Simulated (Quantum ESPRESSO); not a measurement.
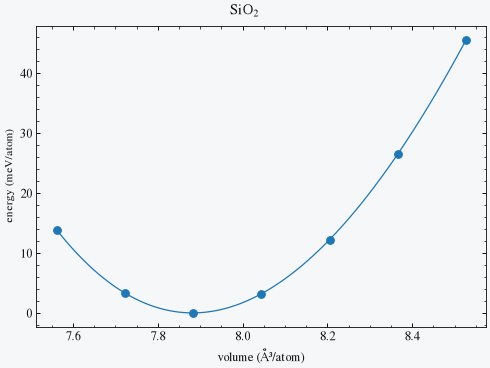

The figure shows the energy against volume for SiO₂, space group P4_2/mnm (No. 136).

The given structure:
```
CELL_PARAMETERS angstrom
4.23317 0.00000 0.00000
0.00000 4.23317 0.00000
0.00000 0.00000 2.69349
ATOMIC_POSITIONS crystal
Si 0.00000 0.00000 0.00000
Si 0.50000 0.50000 0.50000
O 0.80684 0.19316 0.50000
O 0.30684 0.30684 0.00000
O 0.19316 0.80684 0.50000
O 0.69316 0.69316 0.00000
```

Calculation (Quantum ESPRESSO 7.5): plane-wave DFT, no spin polarisation; energies at scaled volumes of the given cell, shape and fractions fixed, counted from the fit's minimum, third-order Birch-Murnaghan fit. Level: PBEsol.

```tsv
setting	value
k mesh	6×6×10
occupations	Fermi–Dirac
smearing width	0.05 eV
potentials	GBRV 1.5 PBEsol
wave cutoff	612.3 eV
density cutoff	4898 eV
```

From this curve and the settings, what does the calculation give for the pressure at the same points?

The pressure falls from 14.12 GPa at volume 7.5618 Å³/atom to −21.30 GPa at 8.5271 Å³/atom, and changes sign near 7.88 Å³/atom.

```
volume (Å³/atom)  pressure (GPa)
          7.5618           14.12
          7.7227            6.54
          7.8836           -0.26
          8.0444           -6.39
          8.2053          -11.90
          8.3662          -16.85
          8.5271          -21.30
```

Note: the atomic fractions, and in a volume scan the shape, are frozen while scaling, which makes layered, chain and framework solids too stiff.

Run time: the PBEsol equation of state behind this (6 atoms in its input) took 81 s of wall time on 2 MPI ranks of AMD EPYC 9R45 (Zen 5). The command was `OMP_NUM_THREADS=1 mpirun -n 2 pw.x -nk 2 -in pw.in > pw.out`. The host was shared, so the time is rough.
